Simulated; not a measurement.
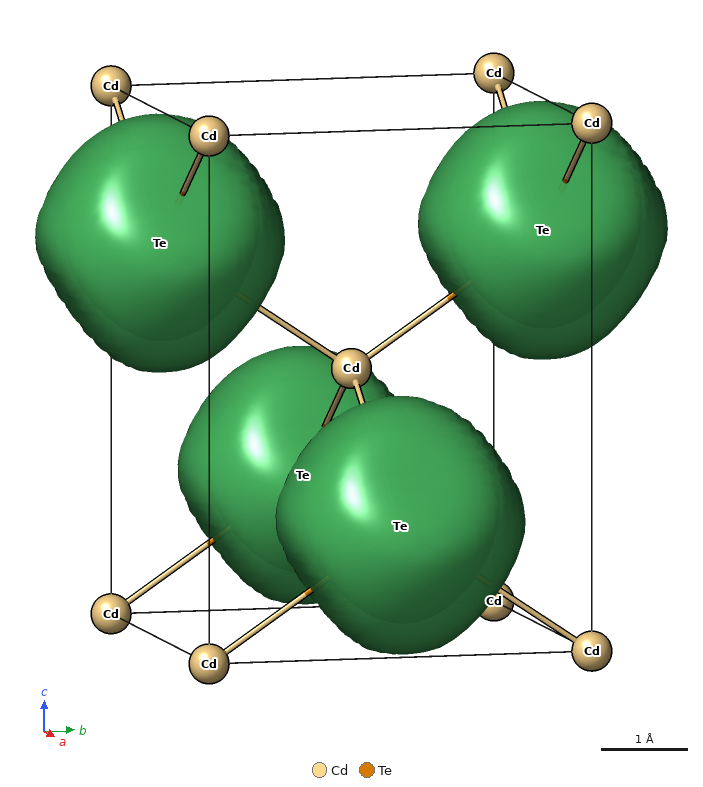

Figure. CdTe. Isosurface of the ELF at 0.6 (green), seen slightly off an axis. Only the valence region is drawn (cores and ρ < 0.01 e/Å³ removed). Sticks mark near contacts.

Space group I-4m2; changed on purpose from its base cell (in-plane strain +0.02, out-of-plane length and atoms relaxed by PAW).

All numbers below come from DFT, LDA, PAW with the program's default frozen-core files, scalar-relativistic; relaxation of cell and atoms.

In a PAW calculation such maps are meaningful between the atoms, not at the nuclei.

### Where are the electrons localised?

The surface consists of two regions wrapped around Te (the valence shell of each), counted in one cell of 4 atoms. Any copies at cell faces, edges or corners count once. Profiles from the grid: Cd–Te (2.79 Å): the ELF is about 0.50 at the midpoint and 0.20 at its lowest between the atoms.

The LDA relaxation behind this (2 atoms in its input) took 17 s on one thread of Arm Neoverse V1, with a peak memory of 0.35 GiB. The host was shared, and the program was a development build.
